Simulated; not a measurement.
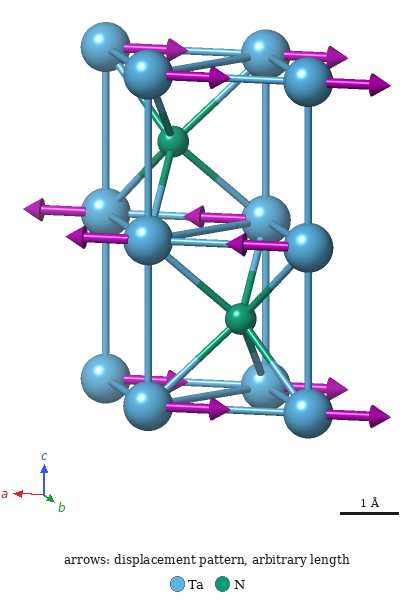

The lowest optical mode of solid TaN relaxed at 8 GPa, space group P6₃/mmc (No. 194), at the zone centre. The purple arrows are the displacements of the atoms (eigenvector over the root of the mass), of arbitrary overall length and sign. The picture is a ball-and-stick view of the cell of the calculation, seen from a free direction.

Level of theory: DFT PBEsol, scalar-relativistic, plane waves, PAW. Settings: plane-wave cutoff 420 eV; k-point mesh 18 × 18 × 8; occupations fermi dirac; smearing width 0.15 eV; target pressure 8 GPa; no spin polarisation.

The frequencies depend somewhat on the k-mesh and the smearing.

> Is the structure stable against all modes at this point?

Yes: this softest mode has a real frequency, and so have all others here. That speaks for this wave vector alone: the rest of the zone wasn't checked in this run. This is the E₂u mode (doubly degenerate; one member of the set is drawn) at 153 cm⁻¹, the lowest optical level, silent by symmetry (neither infrared- nor Raman-active). The N atoms stay at rest; all motion is along a; atoms of one kind move against one another, with no net shift of their sublattice.

Run time: the PBEsol phonon run behind this needed 5 min of wall time on one thread of Intel Xeon Platinum 8259CL (Skylake/Cascade Lake), with a peak memory of 2.1 GiB. The command was `dft run input.yaml --threads 1 --pin off --max-ram 3072MiB --backend cpu --events-out ev --progress --plain --runs-dir out`. The host was shared with other jobs. The program was a development build.
